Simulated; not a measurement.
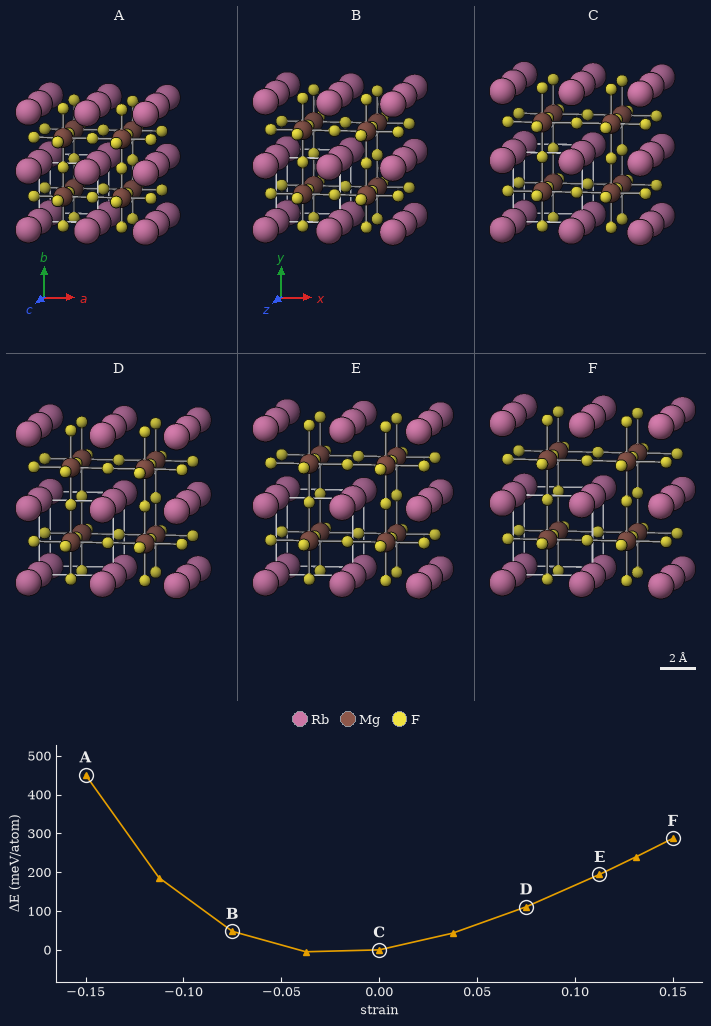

A scan of crystalline RbMgF3 (Pm-3m): the cell is strained equally along x and y, with the atoms kept at their fractional coordinates. x, y and z are the Cartesian axes of the input. The lettered frames are marked on the plot. A ball-and-stick model of the cell of the calculation, repeated 2 × 2 × 2 with one cell outlined, seen along the c axis, with a slight tilt.

All numbers below come from an electronic-structure code, DFT LDA, scalar-relativistic, plane waves, PAW. (plane-wave cutoff 420 eV; k-point mesh 6 × 6 × 6; occupations gaussian; smearing width 0.05 eV; no spin polarisation). Energies (free energies at the smearing named) are counted from the cell as listed in its source, which wasn't relaxed.

> Read off the main features of the energy profile.

Of the computed points the lowest is at the strain −0.0375, −5 meV/atom. The unrelaxed reference is under a pressure of −4.3 GPa, which tilts the curve. The distortion takes the space group from Pm-3m to P4/mmm. At the strain −0.15 the cell of the drawing goes a 4.057 → 3.448 Å, b 4.057 → 3.448 Å.

Cost: 10 of the runs behind this (LDA single point; inputs of 5 atoms) took 1.8 to 3.5 s of wall time each (median 2.8 s), on one thread (processor not recorded). The program was a development build.
